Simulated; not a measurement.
# Ti3Al: what the fields show

```yaml
crystal:
  lattice:
    - [3.03195, -3.03195, 0.00000]
    - [3.03195, 3.03195, 0.00000]
    - [0.00000, 0.00000, 6.70219]
  atoms:
    - { symbol: Ti, position: [0.50000, 0.00000, 0.25000] }
    - { symbol: Ti, position: [0.00000, 0.50000, 0.75000] }
    - { symbol: Ti, position: [0.00000, 0.50000, 0.25000] }
    - { symbol: Ti, position: [0.50000, 0.00000, 0.75000] }
    - { symbol: Ti, position: [0.00000, 0.00000, 0.00000] }
    - { symbol: Ti, position: [0.50000, 0.50000, 0.50000] }
    - { symbol: Al, position: [0.50000, 0.50000, 0.00000] }
    - { symbol: Al, position: [0.00000, 0.00000, 0.50000] }
```

Space group I4/mmm; a structure from a database of computed crystals, not necessarily the ambient phase; changed on purpose from its base cell (strain -0.050 along x and y, +0.050 along z, atoms carried along); computed pressure about 7 GPa in this cell; spin-polarised.

Level of theory: DFT PBEsol, scalar-relativistic, plane waves, PAW.

Core electrons are frozen (PAW), and the valence fields are smoothed inside the atomic spheres.

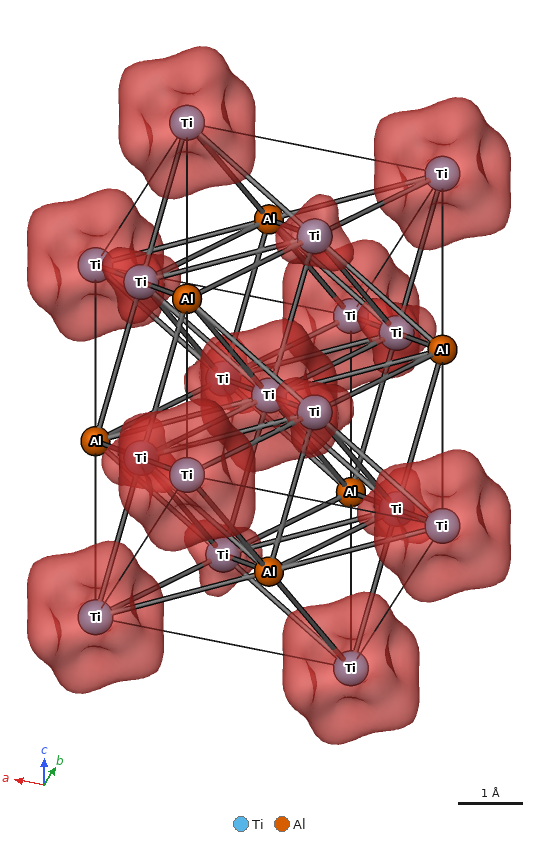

Figure 1. Isosurface of the magnetisation density (up minus down) at +0.04 e/Å³ (red), seen at an oblique angle. Sticks mark near contacts.

### Where is the spin, and how is it ordered?

The largest spin moments sit on Ti: +0.6 μB (×2) in one cell of 8 atoms, with smaller moments on other sites: Ti (up to +0.13 μB): parallel main moments (a ferromagnetic arrangement) in this solution. The cell of the calculation (4 atoms) carries 1.1 μB of net spin moment.

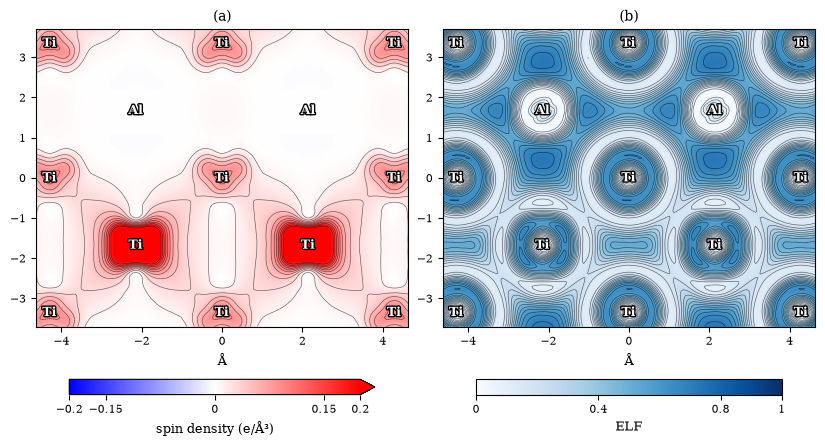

Figure 2. (a) spin density (up minus down); (b) ELF on the (100) plane of the conventional cell.

### Describe what can be read from this map.

The section cuts through Ti and Al sites.
Ti–Al (2.72 Å): the ELF is about 0.30 at the midpoint.
Ti–Ti (2.72 Å): the ELF is about 0.20 at the midpoint: no localised pair shows between them.
The features right at Ti lie inside the PAW spheres, where the map follows smoothed inner orbitals and isn't to be read closely.

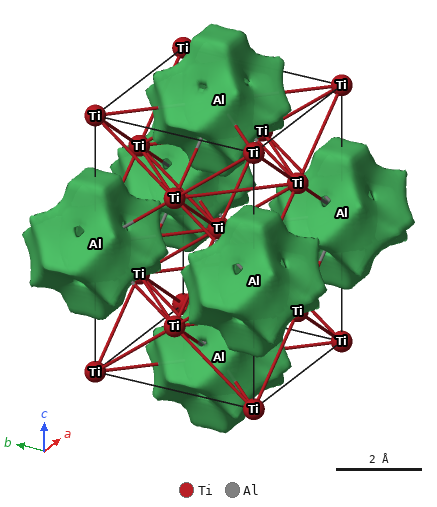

Figure 3. Isosurface of the ELF at 0.55 (green), seen at an oblique angle. Core shells and regions of very low density are left out. Sticks mark near contacts.

### What do the ELF domains correspond to?

The ELF exceeds this value in two regions wrapped around Al (the valence shell of each), counted in one cell of 8 atoms. Regions shared between cells count once.

### Does the calculation make it a metal, or give it a gap?

It is metallic or semimetallic at this level of theory: no gap opens.

Time and hardware: the PBEsol single point behind this (4 atoms in its input) took 33 s (wall time) on 2 threads of Arm Neoverse V2, with a peak memory of 0.8 GiB. Launch command: `dft run input.yaml --threads 2 --pin off --max-ram 5120MiB --backend cpu --events-out ev --progress --plain --runs-dir out`. The host was shared with other jobs. The program was a development build.
